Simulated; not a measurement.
SrIn$_{2}$O$_{4}$

```yaml
crystal:
  lattice:
    - [9.96305, 0.00000, 0.00000]
    - [0.00000, 3.31793, 0.00000]
    - [0.00000, 0.00000, 11.65059]
  atoms:
    - { symbol: Sr, position: [0.75606, 0.25000, 0.34777] }
    - { symbol: Sr, position: [0.24394, 0.75000, 0.65223] }
    - { symbol: Sr, position: [0.25606, 0.25000, 0.15223] }
    - { symbol: Sr, position: [0.74394, 0.75000, 0.84777] }
    - { symbol: In, position: [0.41857, 0.25000, 0.89388] }
    - { symbol: In, position: [0.58143, 0.75000, 0.10612] }
    - { symbol: In, position: [0.91857, 0.25000, 0.60612] }
    - { symbol: In, position: [0.08143, 0.75000, 0.39388] }
    - { symbol: In, position: [0.43083, 0.25000, 0.38860] }
    - { symbol: In, position: [0.56917, 0.75000, 0.61140] }
    - { symbol: In, position: [0.93083, 0.25000, 0.11140] }
    - { symbol: In, position: [0.06917, 0.75000, 0.88860] }
    - { symbol: O, position: [0.20627, 0.25000, 0.83212] }
    - { symbol: O, position: [0.79373, 0.75000, 0.16788] }
    - { symbol: O, position: [0.70627, 0.25000, 0.66788] }
    - { symbol: O, position: [0.29373, 0.75000, 0.33212] }
    - { symbol: O, position: [0.12105, 0.25000, 0.52206] }
    - { symbol: O, position: [0.87895, 0.75000, 0.47794] }
    - { symbol: O, position: [0.62105, 0.25000, 0.97794] }
    - { symbol: O, position: [0.37895, 0.75000, 0.02206] }
    - { symbol: O, position: [0.52396, 0.25000, 0.21724] }
    - { symbol: O, position: [0.47604, 0.75000, 0.78276] }
    - { symbol: O, position: [0.02396, 0.25000, 0.28276] }
    - { symbol: O, position: [0.97604, 0.75000, 0.71724] }
    - { symbol: O, position: [0.41837, 0.25000, 0.57428] }
    - { symbol: O, position: [0.58163, 0.75000, 0.42572] }
    - { symbol: O, position: [0.91837, 0.25000, 0.92572] }
    - { symbol: O, position: [0.08163, 0.75000, 0.07428] }
```

Space group Pnma.

These are results of an electronic-structure code, DFT PBE, scalar-relativistic, plane waves, PAW, not measurements.

Core electrons are frozen (PAW), and the valence fields are smoothed inside the atomic spheres.

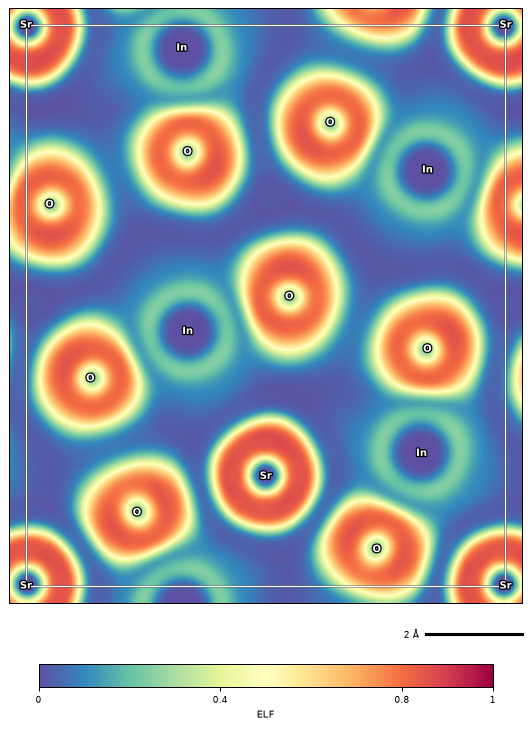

Figure 1. Electron localisation function on the (010) plane of the conventional cell.

**Read the bonding off the picture.**

- The plane passes through Sr, In and O nuclei.
- In–O (2.17 Å): the ELF peaks at about 0.80 in the valence shell of O, 0.6 Å from its nucleus, and is about 0.15 at the midpoint (no localised pair shows between them).
- In–O (2.23 Å): the ELF peaks at about 0.85 in the valence shell of O, 0.6 Å from its nucleus, and is about 0.15 at the midpoint (no localised pair shows between them).
- Sr–O (2.77 Å): the ELF is about 0.05 at the midpoint (an ionic contact with no shared pair).
- The features right at Sr lie inside the PAW spheres, where the map follows smoothed inner orbitals and isn't to be read closely.

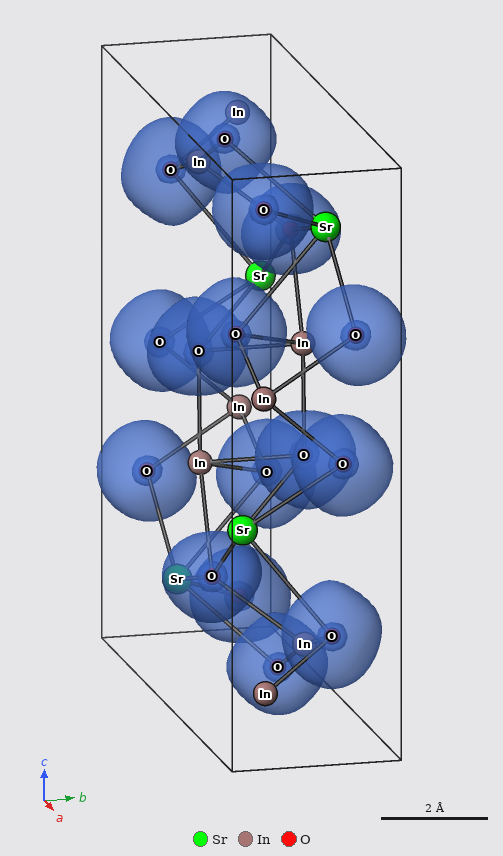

Figure 2. Isosurface of the electron localisation function at 0.6 (blue), seen slightly off an axis. Only the valence region is drawn (cores and ρ < 0.01 e/Å³ removed). Sticks mark near contacts.

**Where are the electrons localised?**

The surface consists of 16 regions wrapped around O (the valence shell of each), counted in one cell of 28 atoms. Any copies at cell faces, edges or corners count once.


 Sr–O (2.56 Å): the ELF is about 0.10 at the midpoint (a largely ionic contact).

**Does the calculation make it a metal, or give it a gap?**

It is gapped, with a Kohn–Sham gap of 1.8 eV on the k-point mesh (the band edges may lie off the mesh, which would make the gap smaller).

Cost: the PBE cell relaxation behind this (28 atoms in its input) needed 4.8 min of wall time on 4 threads of Arm Neoverse V1, with a peak memory of 2.5 GiB. The command was `dft run input.yaml --threads 4 --pin off --max-ram 10240MiB --backend cpu --events-out ev --progress --plain --runs-dir out`. The host was shared, so the time is rough. The program was a development build.
